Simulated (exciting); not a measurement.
# HfN: 6 runs along one coordinate

System: HfN (Fm-3m, 2 atoms in the cell).
Method: Kohn-Sham DFT of a periodic cell, PBE, all-electron LAPW+lo, shipped species files, no spin polarisation (exciting sodium).

The 6 runs differ only in the geometry, by an even scaling of the cell at fixed fractional positions. The structure derives from an entry of the Crystallography Open Database.

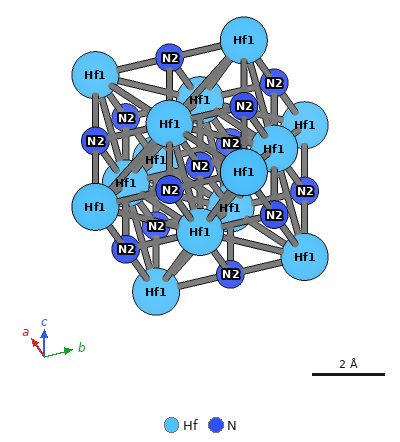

Figure 1. The structure of run 4 (ball-and-stick view of the cell 4 times as large as that of the calculation, set on its symmetry axes, seen at an oblique angle; atoms are numbered from 1 in the order of the input).

**Input of run 4**
```
<input>
  <title>HfN</title>
  <structure speciespath="./" tshift="false">
    <crystal scale="1">
      <basevect>0.000000000000 4.263222137156 4.263222137156</basevect>
      <basevect>4.263222137156 0.000000000000 4.263222137156</basevect>
      <basevect>4.263222137156 4.263222137156 0.000000000000</basevect>
    </crystal>
    <species speciesfile="Hf.xml" rmt="2.3">
      <atom coord="0.000000000000 0.000000000000 0.000000000000"/>
    </species>
    <species speciesfile="N.xml" rmt="1.45">
      <atom coord="0.500000000000 0.500000000000 0.500000000000"/>
    </species>
  </structure>
  <groundstate do="fromscratch" ngridk="10 10 10" rgkmax="7.5" gmaxvr="14" lmaxapw="10" lmaxmat="10" lmaxvr="8" xctype="GGA_PBE" stype="Fermi Dirac" swidth="0.00183747" nempty="14" ValenceRelativity="iora*" epsengy="1e-05" epspot="1e-05" maxscl="60" tforce="true" outputlevel="normal"/>
</input>
```

Command:
```bash
OMP_NUM_THREADS=1 exciting_smp
```

Run 3 has the same physical settings and fractional positions; its lattice vectors (Å) are:
```
   0.000000    2.240859    2.240859
   2.240859    0.000000    2.240859
   2.240859    2.240859    0.000000
```

**Results, with one run withheld**

| run | volume per atom (Å³) | free energy per atom, from the lowest run given (meV) |
| --- | --- | --- |
| 1 | 10.793 | 76.87 |
| 2 | 11.023 | 43.23 |
| 3 | 11.252 | ? |
| 4 | 11.482 | 5.91 |
| 5 | 11.712 | 0.00 |
| 6 | 12.171 | 10.34 |

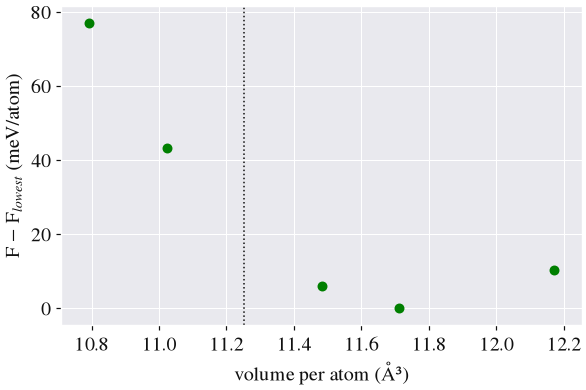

Figure 2. Free energy per atom of the runs given; the dotted line marks run 3.

What should run 3 give?

A cubic polynomial in V^(−2/3) (the Birch–Murnaghan form), fitted to the 5 runs given, misses them by at most 0.06 meV per atom. With x = V^(−2/3) − 0.19721 Å⁻², it reads F = 8.8842 + 4595.2 x + 5.8274e+05 x² + 2.3763e+05 x³ (meV per atom). At run 3 it gives 19.99 meV per atom, and the run itself gives 19.86. The fit has its minimum at 11.770 Å³ per atom, where V d²F/dV² gives 262 GPa: the bulk modulus at this level, since symmetry fixes the shape and the positions.

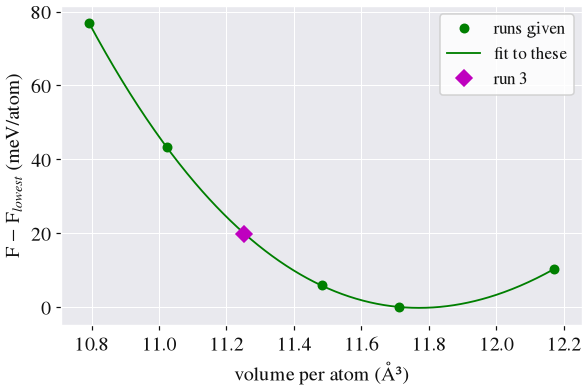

Figure 3. The fit and the withheld run.

**Some lines of the output (run 3)**
```
[...]
 Fermi energy                               :         0.57358207
 DOS at Fermi energy (states/Ha/cell)       :        21.89758897
 Absolute change in total energy   (target) :  0.300815E-03  ( 0.100000E-04)
 Total energy                               :    -15152.71774152
 Fermi energy                               :         0.57358208
 DOS at Fermi energy (states/Ha/cell)       :        21.89759924
 Absolute change in total energy   (target) :  0.261991E-04  ( 0.100000E-04)
 Total energy                               :    -15152.71774281
 DOS at Fermi energy (states/Ha/cell)       :        21.89759838
 Absolute change in total energy   (target) :  0.129668E-05  ( 0.100000E-04)
 Total energy                               :    -15152.71774191
 DOS at Fermi energy (states/Ha/cell)       :        21.89759841
 Absolute change in total energy   (target) :  0.906432E-06  ( 0.100000E-04)
 Total energy                               :    -15152.71774363
```

Notes: Spin–orbit coupling is left out, which matters for Hf. The cell holds an odd number of electrons but the run has no spin polarisation.

Wall time of the runs with 2 atoms in the input: PBE single point, 1.8 min; PBE equation of state (5 runs), 90 s to 2 min each. They ran on one thread of AMD EPYC 9R14 (Zen 4). Each time covers all that its run computed. The hosts were shared with other jobs, which can slow a run.
